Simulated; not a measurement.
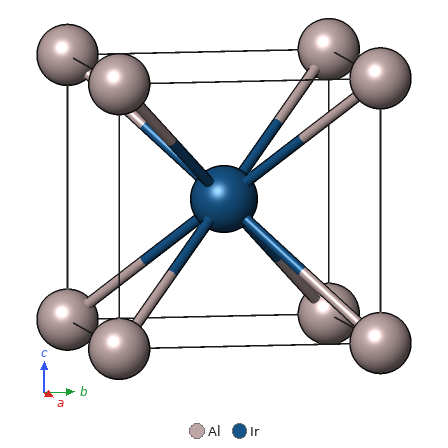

System: AlIr, space group Pm-3m (No. 221). The picture shows the conventional cell.

The given structure:
```
CELL_PARAMETERS angstrom
3.01570 0.00000 0.00000
0.00000 3.01570 0.00000
0.00000 0.00000 3.01570
ATOMIC_POSITIONS crystal
Al 0.00000 0.00000 0.00000
Ir 0.50000 0.50000 0.50000
```

Input of one of the runs behind the figure:
```
crystal:
  lattice:
    - [2.994616123, 0.0, 0.0]
    - [0.0, 2.994616123, 0.0]
    - [0.0, 0.0, 2.994616123]
  atoms:
    - { symbol: Al, position: [0.0, 0.0, 0.0] }
    - { symbol: Ir, position: [0.5, 0.5, 0.5] }
basis:
  ecutwfc: 420
kpoints:
  mp_grid: { grid: [14, 14, 14] }
hamiltonian:
  xc: pbe
scf:
  occupations: { method: gaussian, width: 0.1 }
output:
  forces: true
  stress: true
  eigenvalues: true
relax:
  adjacent_minimum: "off"
  f_tol: 0.008
  max_steps: 50
  cell: { stress_tol: 0.08, p_target: 5.0 }
```

Calculation: volume, enthalpy and cell of a crystal along a series of hydrostatic pressures at zero temperature, keeping its symmetry; changes are against the given cell; the k mesh follows the cell and the gap; plane waves with PAW datasets, Γ-centred k mesh; energies extrapolated to zero smearing. Level: PBE, no spin polarisation.

```
                        setting     value
                    wave cutoff    420 eV
                    occupations  Gaussian
        k mesh at zero pressure  14×14×14
smearing width at zero pressure    0.1 eV
```

The change of b equals the change of a; the change of c equals the change of a.

What does the calculation give for the volume change, change of a and enthalpy change against applied pressure? The applied pressure takes the values −2, 0, 2, 5, 10, 20, 40 GPa.

The volume change falls from 0.90 % at applied pressure −2 GPa to −12.17 % at 40 GPa. The change of a falls from 0.30 % at applied pressure −2 GPa to −4.23 % at 40 GPa. The enthalpy change rises from −0.17 eV/atom at applied pressure −2 GPa to 3.19 eV/atom at 40 GPa. The solid is metallic at every point.

| applied pressure (GPa) | volume change (%) | change of a (%) | enthalpy change (eV/atom) |
| --- | --- | --- | --- |
| −2 | 0.90 | 0.30 | −0.17 |
| 0 | 0.00 | 0.00 | 0.00 |
| 2 | −0.84 | −0.28 | 0.17 |
| 5 | −2.08 | −0.70 | 0.42 |
| 10 | −3.89 | −1.32 | 0.84 |
| 20 | −7.10 | −2.42 | 1.65 |
| 40 | −12.17 | −4.23 | 3.19 |

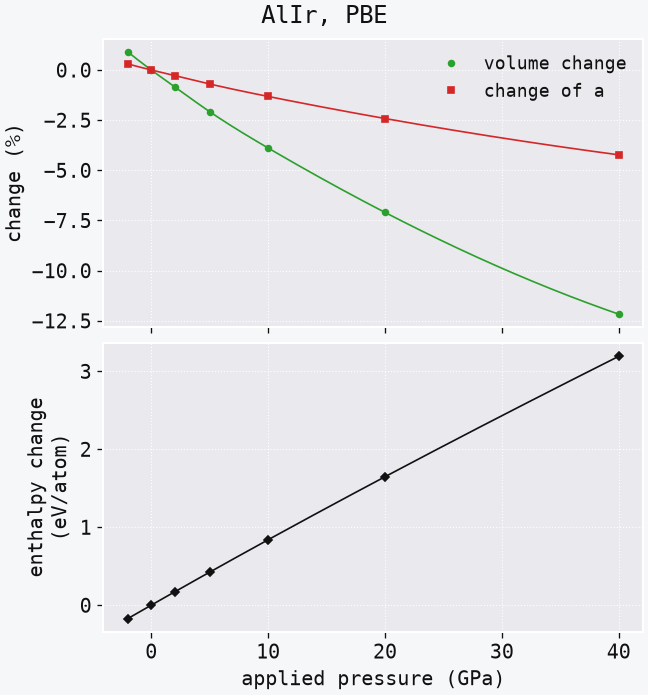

Run times: 7 timed runs behind this (inputs of 2 atoms) took 6 to 20 s of wall time each (median 16 s), on 1 to 2 threads of Intel Xeon Platinum 8559C (Emerald Rapids), where recorded. For example: PBE cell relaxation, 6 s on 2 threads. Some hosts were shared with other jobs. The program was a development build.
